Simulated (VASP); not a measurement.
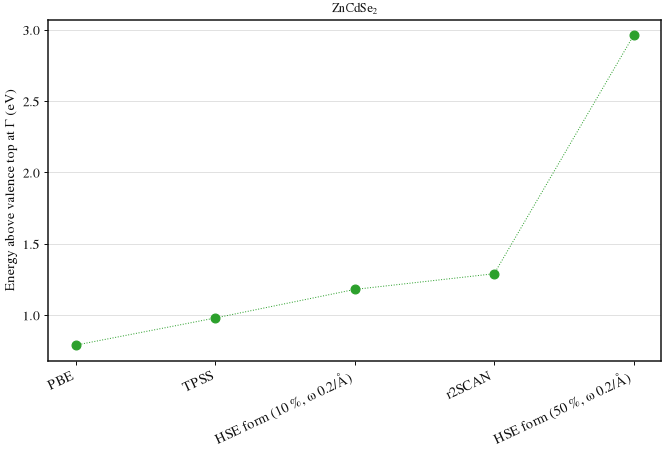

Lowest conduction level at Γ, counted from the valence-band top at Γ, by several methods on one cell of ZnCdSe₂, space group P-4m2 (No. 115), 4 atoms in the cell; a = 4.150 Å, c = 5.962 Å (tetragonal axes). All runs are without spin-orbit coupling and carry no moments.

How do the methods rank at Γ?

From low to high: PBE 0.79, TPSS 0.98, HSE form (10 %, ω 0.2/Å) 1.18, r2SCAN 1.29, HSE form (50 %, ω 0.2/Å) 2.96 eV.

| method | program | Γ (eV) |
| --- | --- | --- |
| PBE | VASP | 0.79 |
| TPSS | VASP | 0.98 |
| HSE form (10 %, ω 0.2/Å) | VASP | 1.18 |
| r2SCAN | VASP | 1.29 |
| HSE form (50 %, ω 0.2/Å) | VASP | 2.96 |

Settings. PBE: VASP PAW PBE potentials, release 64 (Cd, Se, Zn), 7×7×5 k mesh, 520 eV cutoff, Fermi-Dirac smearing of 0.05 eV (VASP). TPSS: VASP PAW PBE potentials, release 64 (Cd, Se, Zn), 5×5×4 k mesh, 520 eV cutoff, Fermi-Dirac smearing of 0.05 eV (VASP 6.6.1). HSE form (10 %, ω 0.2/Å): VASP PAW PBE potentials, release 64 (Cd, Se, Zn), 4×4×3 k mesh, 520 eV cutoff, Fermi-Dirac smearing of 0.05 eV (VASP). r2SCAN: VASP PAW PBE potentials, release 64 (Cd, Se, Zn), 5×5×4 k mesh, 520 eV cutoff, Fermi-Dirac smearing of 0.05 eV (VASP). HSE form (50 %, ω 0.2/Å): VASP PAW PBE potentials, release 64 (Cd, Se, Zn), 4×4×3 k mesh, 520 eV cutoff, Fermi-Dirac smearing of 0.05 eV (VASP 6.6.1).

These are five of the 20 methods that were run on this cell. Spin-orbit coupling is left out, which matters for Se. The cell comes from a database of computed structures, and whether it is the stable form of this composition wasn't checked. TPSS, HSE form (10 %, ω 0.2/Å), r2SCAN and HSE form (50 %, ω 0.2/Å): the PAW data sets were made with another functional. LDA, GGA and most meta-GGA functionals understate gaps. HSE form (10 %, ω 0.2/Å) and HSE form (50 %, ω 0.2/Å): the k mesh is thin for exact exchange. HSE form (50 %, ω 0.2/Å): so large a share of exact exchange usually overstates gaps.

Timing: 5 timed runs behind this (inputs of 4 atoms) took 44 s to 12 min of wall time each (median 8.6 min), on one MPI rank of AMD EPYC 9R45 (Zen 5) or Intel Xeon 6975P-C (Granite Rapids). Among them: PBE single point, 44 s; TPSS band structure, 8.5 min; r2SCAN band structure, 8.6 min. Launch command: `mpirun -np 1 vasp_std > vasp.out`. The times give a sense of scale, and aren't a controlled comparison. The hosts were shared with other jobs.
